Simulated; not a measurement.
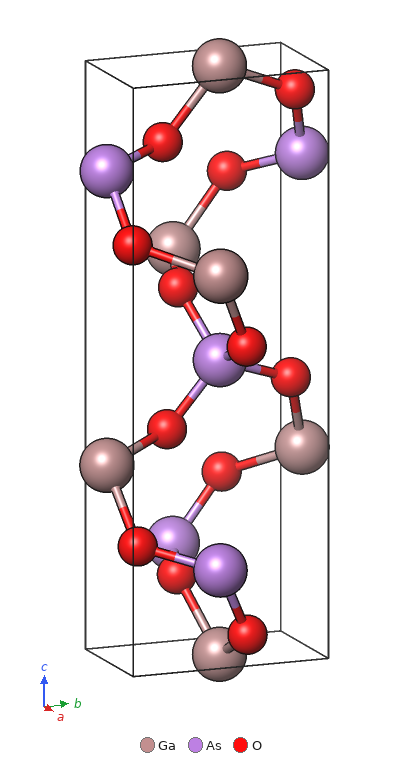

An orthographic ball-and-stick view of the structure, slightly off an axis. One conventional unit cell is framed, with atoms on its boundary repeated.

Bonds shown: As–O up to 2.15 Å, Ga–O up to 2.32 Å (cut-off distances).

The composition is GaAsO4.

### Which atoms are bonded to O?

Each O has one Ga and one As in a bent arrangement.

### What does the coordination shell of As look like?

Each As has four O in a tetrahedral arrangement.

### Is the bonded network molecular, chain-like, layered or three-dimensional?

The bonds build a three-dimensional framework.

The model was built from a structure listed in the Materials Project. Earlier steps of the study may have refined or changed the cell and positions. It went into a calculation with the program.

At this level of theory the cell isn't at rest (compressed, at 5 GPa), so its distances can differ from those at equilibrium, the more so the softer the solid.

Time and hardware: a run of the calculation behind this (18 atoms in its input) needed 25 s of wall time on one thread of Intel Xeon Platinum 8375C (Ice Lake). The host was shared, and the program was a development build.
